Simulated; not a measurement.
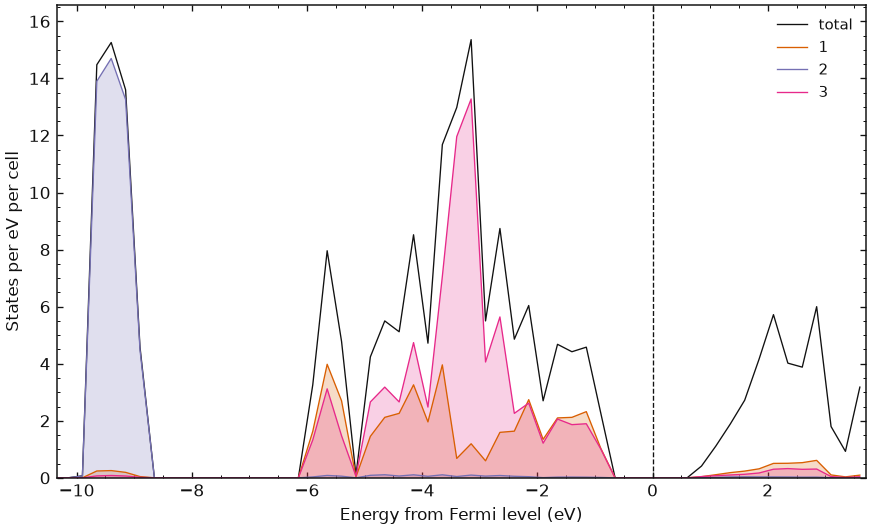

Density of states. Energies are counted from the Fermi level. The partial curves are projected on Löwdin-orthogonalised atomic shells; they sum to less than the total at higher energies, where shells without a projector contribute.

The material is CsCuO, space group Cmcm, 6 atoms in the cell, a database entry, rescaled; a = 5.99 Å, b = 5.99 Å, c = 5.16 Å, α = 90.00°, β = 90.00°, γ = 120.10°.

DFT with PBE, PAW plane waves, Ueff = 2.4 eV on Cu d, spin-polarised, 4×4×4 k mesh, 420 eV cutoff.

The numbered curves are projections. Which is which? The candidates: Cs 5p, Cu 3d, O 2p.

Answer. 1 is O 2p; 2 is Cs 5p; 3 is Cu 3d.

Metal or insulator, going by the density of states?

Answer. There is a gap; over the k points computed it is 1.45 eV.

The run started without moments.

Time and hardware: the run behind this (6 atoms in its input) took 94 s (wall time) on one thread (processor not recorded). The program was a development build.
